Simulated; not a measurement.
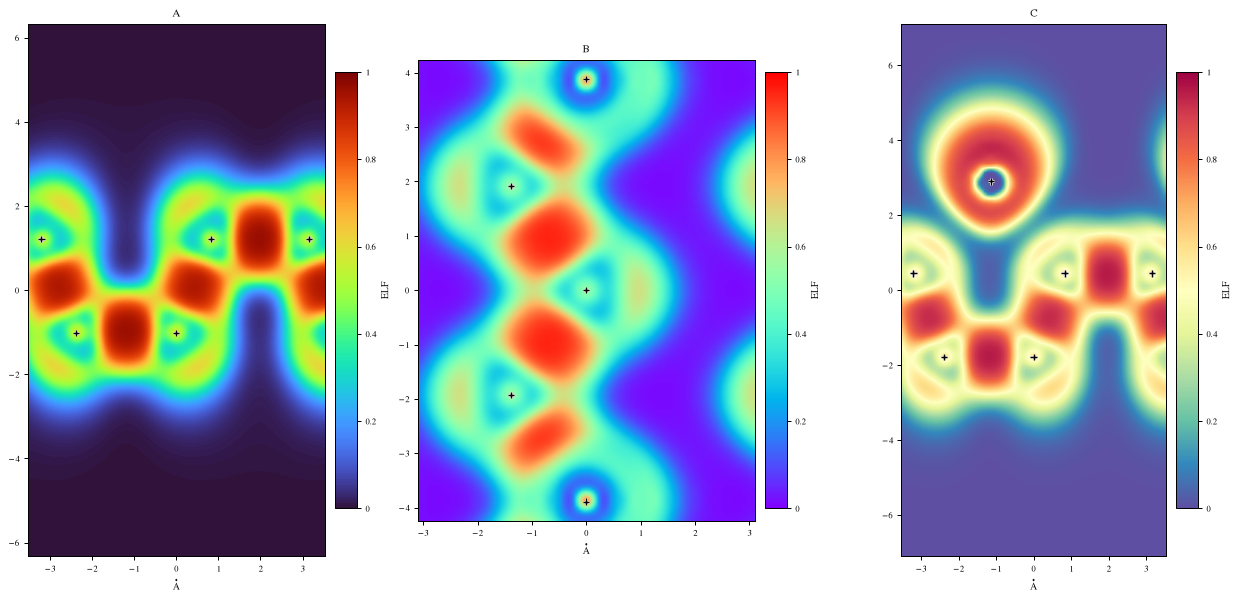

The ELF of 3 systems, each on a plane through atoms (crosses mark nuclei in the plane).

Method: DFT PBE, scalar-relativistic, plane waves, PAW.

System 1: Si₇Ge, the (011) plane of the conventional cell. Space group P-43m; a structure from a database of computed crystals, not necessarily the ambient phase; PAW files of the earlier set (soft_1).

```yaml
crystal:
  lattice:
    - [5.50050, 0.00000, 0.00000]
    - [0.00000, 5.50050, 0.00000]
    - [0.00000, 0.00000, 5.50050]
  atoms:
    - { symbol: Si, position: [0.25290, 0.25290, 0.25290] }
    - { symbol: Si, position: [0.00000, 0.50000, 0.50000] }
    - { symbol: Si, position: [0.50000, 0.50000, 0.00000] }
    - { symbol: Si, position: [0.50000, 0.00000, 0.50000] }
    - { symbol: Si, position: [0.74710, 0.25290, 0.74710] }
    - { symbol: Si, position: [0.74710, 0.74710, 0.25290] }
    - { symbol: Si, position: [0.25290, 0.74710, 0.74710] }
    - { symbol: Ge, position: [0.00000, 0.00000, 0.00000] }
```

System 2: Si (slab), the (100) plane of the calculation cell, a cut from vacuum to vacuum. Not relaxed (largest force component 1.0 eV/Å); PAW files of the earlier set (soft_1).

```xyz
16
Lattice="7.7022 0.0000 0.0000 0.0000 6.3647 0.0000 0.0000 0.0000 19.7525" Properties=species:S:1:pos:R:3 pbc="T T T"
Si    0.0000    5.9642    4.0001
Si    3.8511    5.9642    4.0001
Si    0.0000    3.5829    4.0001
Si    3.8511    3.5829    4.0001
Si    1.9255    2.7818    5.1118
Si    5.7766    2.7818    5.1118
Si    1.9255    0.4005    5.1118
Si    5.7766    0.4005    5.1118
Si    1.9255    5.9402    7.3491
Si    5.7766    5.9402    7.3491
Si    1.9255    3.6069    7.3491
Si    5.7766    3.6069    7.3491
Si    0.0000    2.7113    8.2526
Si    3.8511    2.7113    8.2526
Si    0.0000    0.4711    8.2526
Si    3.8511    0.4711    8.2526
```

System 3: Si₁₆S (slab), the (100) plane of the calculation cell, a cut from vacuum to vacuum. A point of a scan over the structure, not its minimum; not relaxed (largest force 0.9 eV/Å); PAW files of the earlier set (soft_1); the program warned that a starting moment wasn't kept; spin-polarised, but the moments vanished.

Question: Match each panel to its system.

Answer: Panel A is system 2, Si: the plane holds Si. Si–Si (2.33 Å): the ELF peaks at about 0.95 between the atoms. Panel B is system 1, Si₇Ge: the plane holds Si and Ge. Si–Si (2.37 Å): the ELF peaks at about 0.95 between the atoms (localised, covalent bonding). Panel C is system 3, Si₁₆S: the plane holds Si and S. Si–Si (2.33 Å): the ELF peaks at about 0.95 between the atoms.

Run times: of two of the runs behind this (PBE single point; inputs of 8 to 16 atoms), the shorter took 7.2 s of wall time and the longer 11 s, on 2 to 4 threads of Intel Xeon 6975P-C (Granite Rapids) or Intel Xeon Platinum 8488C (Sapphire Rapids). Launch command of the longer: `dft run input.yaml --threads 4 --pin off --max-ram 12288MiB --backend cpu --events-out ev --progress --plain --runs-dir out`. The hosts were shared, so the times are rough. The program was a development build.
